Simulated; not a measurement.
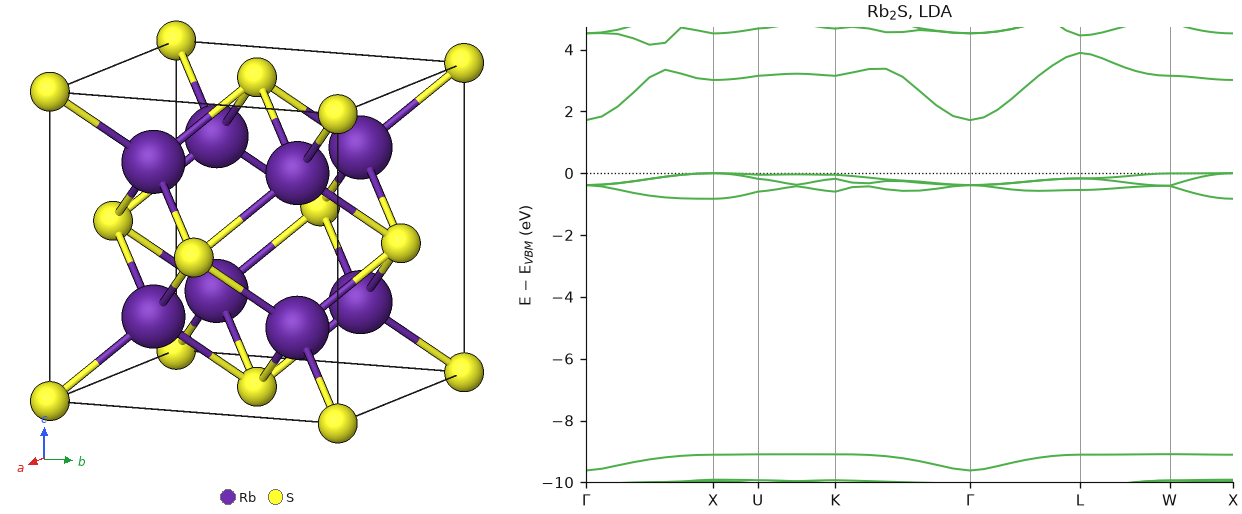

Band structure, beside the structure. Energies are counted from the top of the valence band. The path runs straight from each named point to the next.

Structure: Rb₂S, space group Fm-3m (No. 225), 3 atoms in the cell.

DFT, LDA, all-electron PAW with datasets made for the crystal, scalar-relativistic, no spin polarisation, 6×6×6 k mesh, 200 eV cutoff, Fermi-Dirac smearing of 0.03 eV.

Question: Is there a gap? Give its size, its kind and where the band edges lie.

Answer: A semiconductor. The gap along this path is 1.72 eV and indirect, from the valence-band top at X to the conduction-band bottom at Γ; the smallest direct gap is 2.10 eV, at Γ.

Question: What are the direct gaps at L, Γ and K?

Answer: The direct gaps are 4.06 eV at L, 2.10 eV at Γ and 3.20 eV at K.

Question: How many bands meet at the valence-band top?

Answer: Two bands meet at the valence-band top at X: it is doubly degenerate (spin aside).

Question: How much do the top valence band and the lowest conduction band disperse along the path?

Answer: The top valence band spans 0.4 eV and the lowest conduction band 2.2 eV.

The run behind this (3 atoms in its input) took 9.3 s of wall time on one thread (processor not recorded). The program was a development build.
